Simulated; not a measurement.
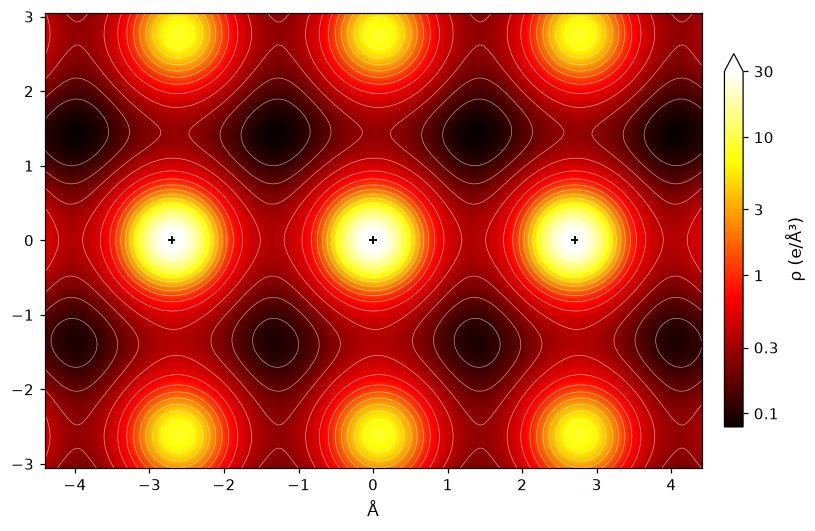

The valence charge density (pseudo) on a plane through atoms (crosses mark nuclei in the plane).

These are results of Kohn-Sham DFT of a periodic cell, HSE06 form with a typed share of exact exchange, built-in PAW, not measurements.

Candidates:
A. TiO, a = 3.03 Å, b = 3.03 Å, c = 3.24 Å, α = 90.00°, β = 90.00°, γ = 120.00°. Space group P1; not relaxed (largest force 1.4 eV/Å); computed pressure about −20 GPa in this cell.
B. As, a = 2.70 Å, b = 2.70 Å, c = 5.41 Å, α = 90.00°, β = 90.00°, γ = 90.00°. Space group P-1; a cell that goes back to a database of computed crystals (as listed there, or changed since), not necessarily the ambient phase.

Q: Which system is this?

A: Candidate B: As on the (100) plane of the conventional cell, which holds As.

Timing: of two timed runs behind this (inputs of 2 atoms), the shorter took 10 s of wall time and the longer 19 s, on one NVIDIA H100 GPU, with 2 threads of AMD EPYC 7R13 (Zen 3). The hosts were shared, and the program was a development build.
